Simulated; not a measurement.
```yaml
crystal:
  lattice:
    - [5.10359, 0.00000, 0.01018]
    - [0.00000, 3.59721, 0.00000]
    - [-1.18038, 0.00000, 8.90673]
  atoms:
    - { symbol: Hf, position: [0.28505, 0.75000, 0.65473] }
    - { symbol: Hf, position: [0.71495, 0.25000, 0.34527] }
    - { symbol: S, position: [0.87675, 0.75000, 0.16991] }
    - { symbol: S, position: [0.12325, 0.25000, 0.83009] }
    - { symbol: S, position: [0.23768, 0.25000, 0.44668] }
    - { symbol: S, position: [0.76232, 0.75000, 0.55332] }
    - { symbol: S, position: [0.53020, 0.25000, 0.82764] }
    - { symbol: S, position: [0.46980, 0.75000, 0.17236] }
```

Space group P2₁/m; a structure from a database of computed crystals, not necessarily the ambient phase; started from the database structure prototype, which need not be the ambient phase.

All numbers below come from an electronic-structure code, DFT, PBE0, plane waves, PAW.

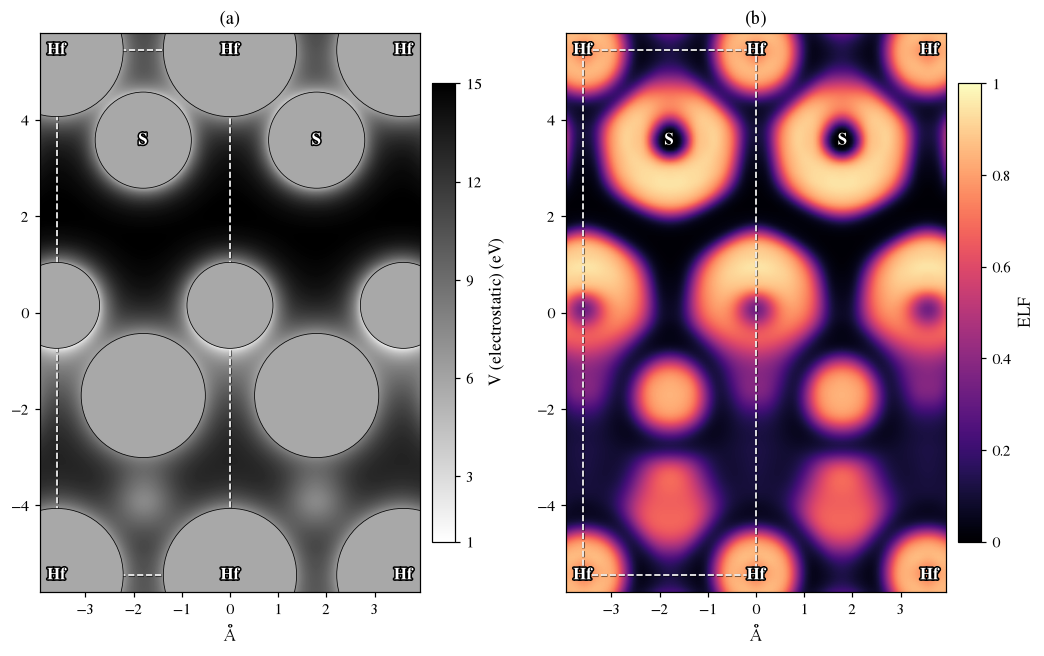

HfS3. (a) electrostatic potential (local pseudopotential plus Hartree) felt by an electron; (b) ELF on the (101) plane of the conventional cell. Grey discs cover the atomic cores in the potential map.

In a PAW calculation such maps are meaningful between the atoms, not at the nuclei.

Describe what can be read from this map.

The section cuts through Hf and S sites. Atoms just off the plane (Hf, 0.5 Å away and S, 0.4 Å away) can leave unmarked features too. Hf–S (2.60 Å): the ELF peaks at about 0.85 in the valence shell of S, 0.8 Å from its nucleus, and is about 0.35 at the midpoint. The features right at Hf lie inside the PAW spheres, where the map follows smoothed inner orbitals and isn't to be read closely. Outside the cores the potential energy rises away from the atoms and is highest about 2.1 Å from the nearest atoms; its zero is arbitrary.

The PBE0 single point behind this (8 atoms in its input) needed 2.6 min on 4 threads of Arm Neoverse V1, with a peak memory of 2.9 GiB. The command was `dft run input.yaml --threads 4 --pin off --max-ram 5529MiB --backend cpu --events-out ev --progress --plain --runs-dir out`. The host was shared, so the time is rough. The program was a development build.
